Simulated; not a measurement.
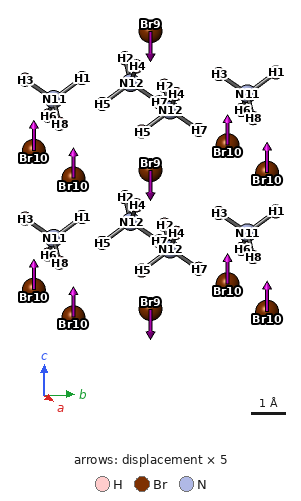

A relaxation of a crystal of H4BrN (set up in P4/nmm). The starting structure is drawn; purple arrows show the displacements, magnified 5 times.

Style: ball-and-stick. Shown: the atoms within 5.8 Å of the atom that moves most (axes of the cell of the calculation), slightly off an axis.

All numbers below come from DFT, PBE, plane-wave PAW, default files, scalar-relativistic, frozen cores.

Input
```yaml
crystal:
  lattice:
    - [5.826, 0.0, 0.0]
    - [0.0, 5.826, 0.0]
    - [0.0, 0.0, 4.136]
  atoms:
    - { symbol: H, position: [0.0, 0.147, 0.147] }
    - { symbol: H, position: [0.353, 0.5, 0.147] }
    - { symbol: H, position: [0.0, 0.853, 0.147] }
    - { symbol: H, position: [0.647, 0.5, 0.147] }
    - { symbol: H, position: [0.5, 0.353, 0.853] }
    - { symbol: H, position: [0.853, 0.0, 0.853] }
    - { symbol: H, position: [0.5, 0.647, 0.853] }
    - { symbol: H, position: [0.147, 0.0, 0.853] }
    - { symbol: Br, position: [0.0, 0.5, 0.47] }
    - { symbol: Br, position: [0.5, 0.0, 0.53] }
    - { symbol: "N", position: [0.0, 0.0, 0.0] }
    - { symbol: "N", position: [0.5, 0.5, 0.0] }
kpoints:
  mp_grid: { grid: [5, 5, 7] }
scf:
  occupations: { method: fermi_dirac, width: 0.02 }
hamiltonian:
  xc: pbe
  pseudopotentials: { kind: paw, frozen_core: stored }
output:
  forces: true
  stress: true
  populations: true
  efg:
    quadrupole_moments_barn: { H: 0.00285783, Br: 0.2579, "N": 0.02044 }
  write_density: true
  write_potential: true
  elf: true
  volumetric_format: npy
relax:
  f_tol: 0.02
  max_steps: 60
```

Command:
```bash
dft run input.yaml --threads 1 --pin off --max-ram 3072MiB --backend cpu --events-out ev --progress --plain --runs-dir out
```

**Which element moves most?**

Bromine: up to 0.19 Å, against 0.01 Å for hydrogen.

**What did the optimiser do to the structure, and how much energy did it gain?**

The energy falls by 4.6 meV per atom in 3 geometry steps. The largest force component goes from 0.24 to 0.018 eV/Å. The largest moves, 0.19 Å, are those of Br9 and Br10. Br9 goes along −c. Largest moves by element: Br 0.19 Å, H 0.01 Å. N stays in place. The cell stays as it was. Near-neighbour distances that change, for instance: H1–N11 1.050 → 1.044 Å. The space group stays P4/nmm (No. 129). The run took 11 s on 1 thread of Intel(R) Xeon(R) 6975P-C (Granite Rapids) (shared host), peak memory 0.47 GiB.
